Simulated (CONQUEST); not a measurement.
## A series of single points on MgO

System: MgO (Fm-3m, 4 atoms in the cell).
Method: Kohn-Sham DFT of a periodic cell, PBEsol, PseudoDojo NC PBEsol, no spin polarisation (CONQUEST 1.3).

The 7 runs differ only in the geometry, by an even scaling of the cell at fixed fractional positions. The structure derives from a Materials Project entry.

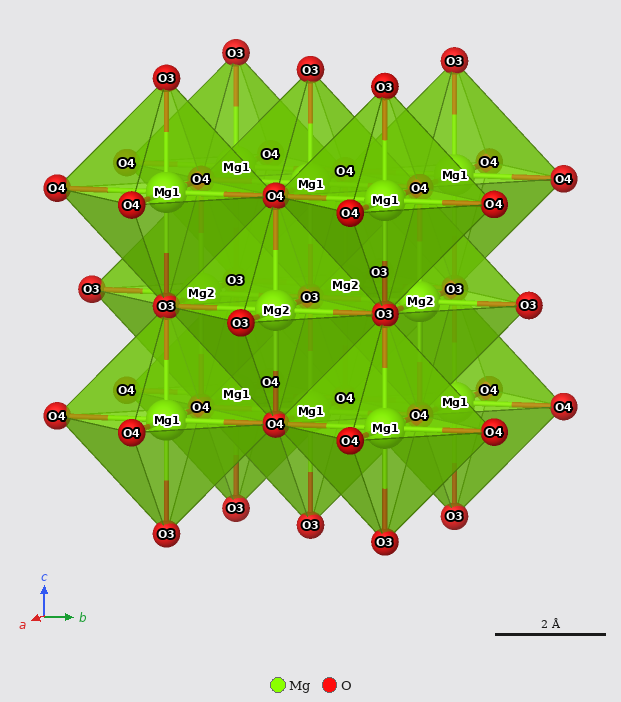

Figure 1. The structure of run 4 (polyhedral view of the cell 2 times as large as that of the calculation, set on its symmetry axes, seen slightly off an axis; polyhedra are completed across the faces of the cell; atoms are numbered from 1 in the order of the input). An atom can appear more than once, as a periodic image.

## Input of run 4
```
IO.Title MgO
IO.Coordinates coords.dat
IO.FractionalAtomicCoords T
IO.Iprint 2
IO.Iprint_init 1
General.NumberOfSpecies 2
General.PseudopotentialType hamann
AtomMove.TypeOfRun static
AtomMove.FullStress T
Grid.PointsAlongX 32
Grid.PointsAlongY 32
Grid.PointsAlongZ 48
DM.SolutionMethod diagon
Diag.MPMesh T
Diag.GammaCentred T
Diag.MPMeshX 9
Diag.MPMeshY 9
Diag.MPMeshZ 6
Diag.kT 0.00183747
minE.SCTolerance 1e-6
SC.MaxIters 100
IO.AtomChargeOutput T
%block ChemicalSpeciesLabel
1 24.310 Mg
2 16.000 O
%endblock
```

Command:
```bash
OMP_NUM_THREADS=1 Conquest
```

Lattice vectors (Å) and fractional positions of run 4:
```
   2.965608    0.000000    0.000000
   0.000000    2.965608    0.000000
   0.000000    0.000000    4.194003
Mg  0.000000  0.000000  0.000000
Mg  0.500000  0.500000  0.500000
O   0.000000  0.000000  0.500000
O   0.500000  0.500000  0.000000
```

Run 6 has the same physical settings and fractional positions; its lattice vectors (Å) are:
```
   3.004633    0.000000    0.000000
   0.000000    3.004633    0.000000
   0.000000    0.000000    4.249193
```

## Results, with one run withheld

| run | volume per atom (Å³) | free energy per atom, from the lowest run given (meV) | pressure (GPa) | gap on the mesh (eV) |
| --- | --- | --- | --- | --- |
| 1 | 8.668 | 45.50 | 19.10 | 5.32 |
| 2 | 8.853 | 26.54 | 14.17 | 5.09 |
| 3 | 9.037 | 13.33 | 9.28 | 4.88 |
| 4 | 9.221 | 4.80 | 5.48 | 4.67 |
| 5 | 9.406 | 0.00 | 2.80 | 4.47 |
| 6 | 9.590 | ? | ? | ? |
| 7 | 9.775 | 0.77 | −3.39 | 4.10 |

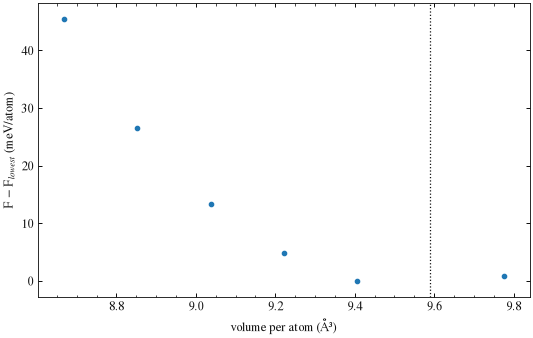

Figure 2. Free energy per atom of the runs given; the dotted line marks run 6.

Estimate the energy of run 6 from the others.

A cubic polynomial in V^(−2/3) (the Birch–Murnaghan form), fitted to the 6 runs given, misses them by at most 0.10 meV per atom. With x = V^(−2/3) − 0.22862 Å⁻², it reads F = 7.5983 + 2656.3 x + 2.1227e+05 x² + 1.3709e+06 x³ (meV per atom). At run 6 it gives −1.05 meV per atom, and the run itself gives −1.39. The slope of the fit gives a pressure −dF/dV of −0.35 GPa there, and the run prints −0.16 GPa. The two needn't agree exactly: the fit is approximate, and the printed stress carries an error of its own. The fit has its minimum at 9.565 Å³ per atom, where V d²F/dV² gives 135 GPa: the bulk modulus at this level, since symmetry fixes the shape and the positions. The gap on the mesh goes, without turning, from 5.32 eV in run 1 to 4.10 eV in run 7; run 6 has 4.28 eV. These are gaps of this functional on this mesh, which can miss the band edges; they aren't the measured gap.

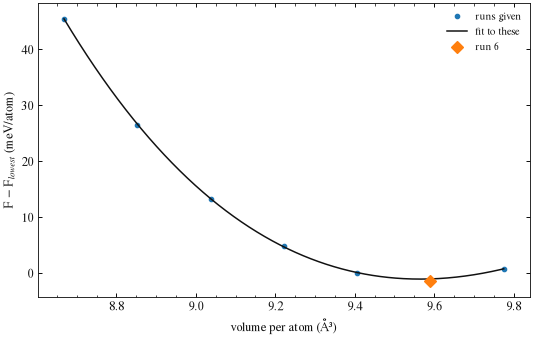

Figure 3. The fit and the withheld run.

## Some lines of the output (run 6)
```
[...]
      Using Fermi-Dirac smearing
          Free Energy (E-TS)               :      -151.871747449236409 Ha
          DFT Total Energy                 :      -151.639936839083362 Ha
          DFT Total Energy                 :      -151.760159667893504 Ha
          DFT Total Energy                 :      -151.779451446378005 Ha
          DFT Total Energy                 :      -151.779652574632507 Ha
          DFT Total Energy                 :      -151.779656830893884 Ha
          DFT Total Energy                 :      -151.779657988968069 Ha
      |* DFT total energy        =      -151.779657988968069 Ha
    force: Average pressure:     -0.16081527 GPa
```

Notes: With a small basis of atomic orbitals these values can differ much from converged plane-wave results.

Cost: 7 timed runs behind this (PBEsol equation of state) took 62 to 87 s of wall time each (median 70 s), on one thread of AMD EPYC 9R45 (Zen 5). The hosts were shared with other jobs, which can slow a run.
